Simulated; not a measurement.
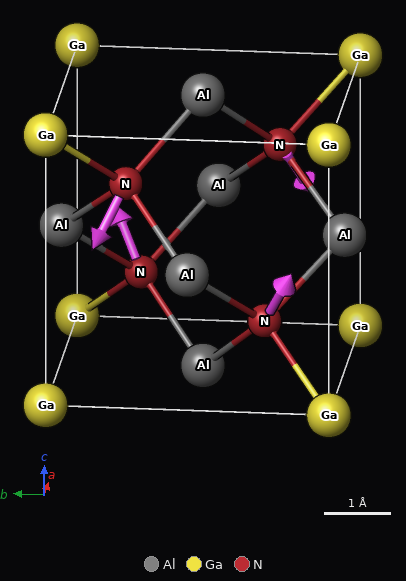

One vibrational mode of a crystal of Al₃GaN₄ at the zone centre. The pink arrows are the displacements of the atoms (eigenvector over the root of the mass), of arbitrary overall length and sign. The picture is a ball-and-stick view of the cell of the calculation, seen from a free direction.

Method: DFT LDA, scalar-relativistic, plane waves, PAW.

Input file:
```yaml
crystal:
  lattice:
    - [4.3702240517, 0.0, 0.0]
    - [0.0, 4.3702240517, 0.0]
    - [0.0, 0.0, 4.3702240517]
  atoms:
    - { symbol: Al, position: [0.5, 0.5, 0.0] }
    - { symbol: Al, position: [0.5, 0.0, 0.5] }
    - { symbol: Al, position: [0.0, 0.5, 0.5] }
    - { symbol: Ga, position: [0.0, 0.0, 0.0] }
    - { symbol: "N", position: [0.7448945398, 0.7448945398, 0.2551054602] }
    - { symbol: "N", position: [0.7448945398, 0.2551054602, 0.7448945398] }
    - { symbol: "N", position: [0.2551054602, 0.7448945398, 0.7448945398] }
    - { symbol: "N", position: [0.2551054602, 0.2551054602, 0.2551054602] }
basis:
  ecutwfc: 420
kpoints:
  mp_grid: { grid: [6, 6, 6] }
hamiltonian:
  xc: lda
scf:
  occupations: { method: fixed }
output:
  eigenvalues: true
phonons:
  method: dfpt
  dielectric: true
  rigid_motions: translations
  eigenvectors: true
```

Run as
```bash
dft run input.yaml --threads 2 --pin off --max-ram 6144MiB --backend cpu --events-out ev --progress --plain --runs-dir out
```

Frequencies are those without the non-analytic (LO–TO) term.

> What mode is this, and where does it lie in the spectrum?

This is the E mode (doubly degenerate; one member of the set is drawn) at 717 cm⁻¹, the highest optical level, Raman-active by symmetry. The Al and Ga atoms stay at rest; atoms of one kind move against one another, with no net shift of their sublattice; it stretches short Al–N bonds (1.88 Å).

A run of the LDA phonon calculation behind this took 92 s of wall time on 2 threads of Intel Xeon at 2.7 GHz, with a peak memory of 1.4 GiB. The host was shared, and the program was a development build.
